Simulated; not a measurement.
The calculation's input:

```
crystal:
  lattice:
    - [2.3720495109, -7.1161485327, 4.6391072961]
    - [-2.3720495109, 7.1161485327, 4.6391072961]
    - [-7.1161485327, -2.3720495109, -4.6391072961]
  atoms:
    - { symbol: Al, position: [0.6451640904, 0.5243758552, 0.6945215696] }
    - { symbol: Al, position: [0.2533144469, 0.7487637492, 0.5060625983] }
    - { symbol: Al, position: [0.8529835938, 0.9500114788, 0.2900735999] }
    - { symbol: Al, position: [0.0512102509, 0.3479800844, 0.9004010707] }
    - { symbol: Al, position: [0.4526244073, 0.1592964844, 0.104734213] }
    - { symbol: Al, position: [0.8029364332, 0.6038877708, 0.4014713538] }
    - { symbol: Al, position: [0.3885066659, 0.7959242807, 0.1975665257] }
    - { symbol: Al, position: [0.0263223242, 0.0148586711, 0.0176361322] }
    - { symbol: Al, position: [0.2014240514, 0.3985088822, 0.6005987533] }
    - { symbol: Al, position: [0.6021213994, 0.1919817745, 0.8016174313] }
    - { symbol: In, position: [0.7549409911, 0.2563815703, 0.4940741239] }
    - { symbol: In, position: [0.3581955639, 0.4625997079, 0.3096084349] }
    - { symbol: In, position: [0.9491168641, 0.6460207712, 0.1025553227] }
    - { symbol: In, position: [0.152734971, 0.0496205639, 0.6999635161] }
    - { symbol: In, position: [0.5171070416, 0.8463588419, 0.9191153718] }
    - { symbol: In, position: [0.0860147656, 0.6922635462, 0.7940196929] }
    - { symbol: In, position: [0.7075287854, 0.9197986139, 0.5679769182] }
    - { symbol: In, position: [0.2980671981, 0.0943526806, 0.4017679473] }
    - { symbol: In, position: [0.5010755423, 0.4988989393, 0.0010327325] }
    - { symbol: In, position: [0.903286104, 0.299264416, 0.1985795081] }
    - { symbol: "N", position: [0.9028431227, 0.732862285, 0.8937645976] }
    - { symbol: "N", position: [0.5121556064, 0.9281946809, 0.6947309979] }
    - { symbol: "N", position: [0.1031089002, 0.1326177033, 0.4882901119] }
    - { symbol: "N", position: [0.3059495075, 0.5358381584, 0.0904940728] }
    - { symbol: "N", position: [0.7092107276, 0.3398320238, 0.2874997482] }
    - { symbol: "N", position: [0.2436745389, 0.811824099, 0.3153188] }
    - { symbol: "N", position: [0.8422420887, 0.0114451911, 0.100012497] }
    - { symbol: "N", position: [0.4470599356, 0.2135654435, 0.9099035615] }
    - { symbol: "N", position: [0.6527430785, 0.6226085424, 0.5177066787] }
    - { symbol: "N", position: [0.0453788026, 0.413092079, 0.7098735109] }
    - { symbol: "N", position: [0.5840898269, 0.2792270562, 0.6256917006] }
    - { symbol: "N", position: [0.1843334056, 0.4931161568, 0.4316129469] }
    - { symbol: "N", position: [0.7855210375, 0.6965640923, 0.2305954048] }
    - { symbol: "N", position: [0.9873939269, 0.0924232332, 0.8295525421] }
    - { symbol: "N", position: [0.3596076074, 0.8973257389, 0.0365288385] }
    - { symbol: "N", position: [0.0670163266, 0.7555886996, 0.5717607605] }
    - { symbol: "N", position: [0.6599654769, 0.9599878303, 0.342355944] }
    - { symbol: "N", position: [0.2794601296, 0.1713807652, 0.1859327897] }
    - { symbol: "N", position: [0.4670818823, 0.5536847198, 0.7713277581] }
    - { symbol: "N", position: [0.8668979883, 0.3538711571, 0.9698794039] }
    - { symbol: Na, position: [0.7145905927, 0.8288016615, 0.7937905181] }
  host:
    lattice:
      - [-2.3720495109, 2.3720495109, 4.6391072961]
      - [2.3720495109, -2.3720495109, 4.6391072961]
      - [2.3720495109, 2.3720495109, -4.6391072961]
    atoms:
      - { symbol: Al, position: [0.75, 0.25, 0.5] }
      - { symbol: Al, position: [0.0, 0.0, 0.0] }
      - { symbol: In, position: [0.25, 0.75, 0.5] }
      - { symbol: In, position: [0.5, 0.5, 0.0] }
      - { symbol: "N", position: [0.6739479636, 0.125, 0.0489479636] }
      - { symbol: "N", position: [0.0760520364, 0.625, 0.9510520364] }
      - { symbol: "N", position: [0.375, 0.3260520364, 0.4510520364] }
      - { symbol: "N", position: [0.875, 0.9239479636, 0.5489479636] }
total_charge: 1
basis:
  ecutwfc: 420
  xc_grid: 2
kpoints:
  mp_grid: { grid: [2, 2, 2], shift: [0.5, 0.5, 0.5] }
hamiltonian:
  xc: pbe
scf:
  occupations: { method: gaussian, width: 0.01 }
output:
  forces: true
  stress: false
  eigenvalues: true
  charged_corrections:
    defect_position: [0.725, 0.825, 0.8]
    epsilon: [[11.1279, 0.0, 0.0], [0.0, 11.1279, 0.0], [0.0, 0.0, 11.4713]]
  write_density: true
  write_potential: true
  elf: true
  volumetric_format: npy
relax:
  adjacent_minimum: "off"
  f_tol: 0.025
  max_steps: 45
```

Run with:

```sh
dft run input.yaml --threads 4 --pin off --max-ram 10240MiB --backend cpu --events-out ev --progress --plain --runs-dir out
```

The fields are those of the run's last geometry, not of the input's.

Theory: DFT PBE, scalar-relativistic, plane waves, PAW.

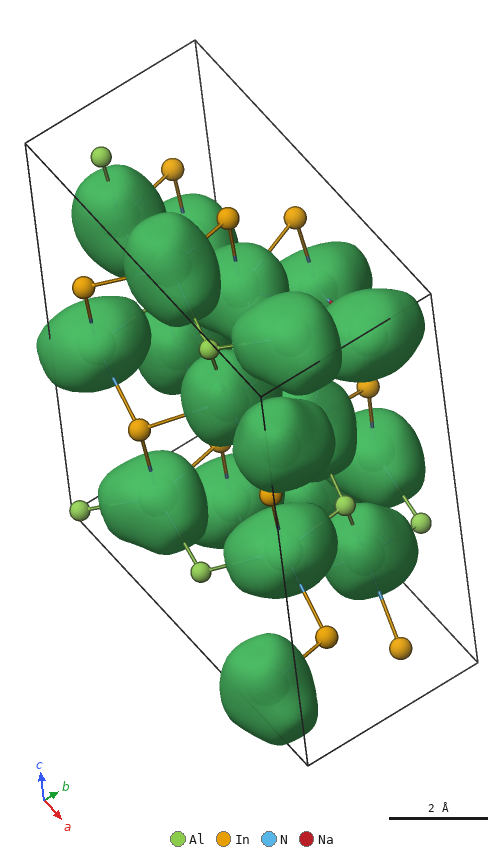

NaAl$_{10}$In$_{10}$N$_{20}$ (cell charge +1, with a compensating background) (cell with a defect). Isosurface of the electron localisation function at 0.65 (green), seen slightly off an axis. Core shells and regions of very low density are left out. Sticks mark near contacts.

Core electrons are frozen (PAW), and the valence fields are smoothed inside the atomic spheres.

> Identify the bonds, lone pairs and shells in this picture.

At this value the surface marks out 20 regions on N in which the atom's valence shell and bonds are merged, counted in one cell of 41 atoms. Regions shared between cells count once. Along the contacts the grid gives the following. Al–N (1.84 Å): the ELF peaks at about 0.90 between the atoms: a shared but strongly polarised pair. In–N (2.06 Å): the ELF peaks at about 0.80 in the valence shell of N, 0.6 Å from its nucleus, and is about 0.25 at the midpoint; no shared electron pair shows on this line.

Run time: a run of the PBE relaxation behind this (41 atoms in its input) took 95 s on 4 threads of Arm Neoverse V1, with a peak memory of 2 GiB. The machine was shared with other jobs. The program was a development build.
